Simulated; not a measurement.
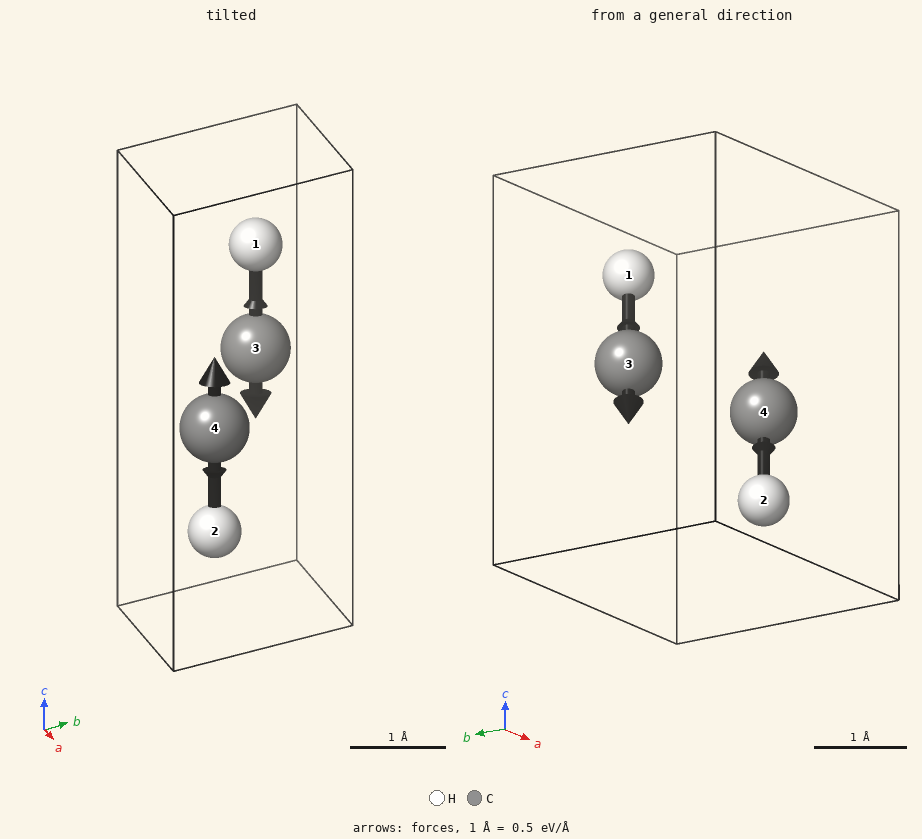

The structure above is drawn in spheres-only style and viewed slightly off an axis and from a general direction. The edges of the simulation cell are marked. The arrows are the computed forces on the atoms.

System: HC. The numbers come from DFT r2SCAN, scalar-relativistic, plane waves, PAW, using a kinetic-energy cutoff of 500 eV, a 12×12×6 sampling of the Brillouin zone, Gaussian smearing of 0.02 eV, no spin polarisation.

### Are the forces small enough to call this converged?

No. The atoms still feel forces of up to about 0.82 eV/Å, far above a usual threshold of 0.01 to 0.03 eV/Å.

### On which atom is the force largest?

H1 and H2, about 0.82 eV/Å.

Its origin is a structure listed in the Materials Project. The cell was then strained or its atoms displaced on purpose. It was run through an electronic-structure code as a DFT input.

The r2SCAN single point behind this (4 atoms in its input) needed 2.7 s on one thread (processor not recorded). The program was a development build.
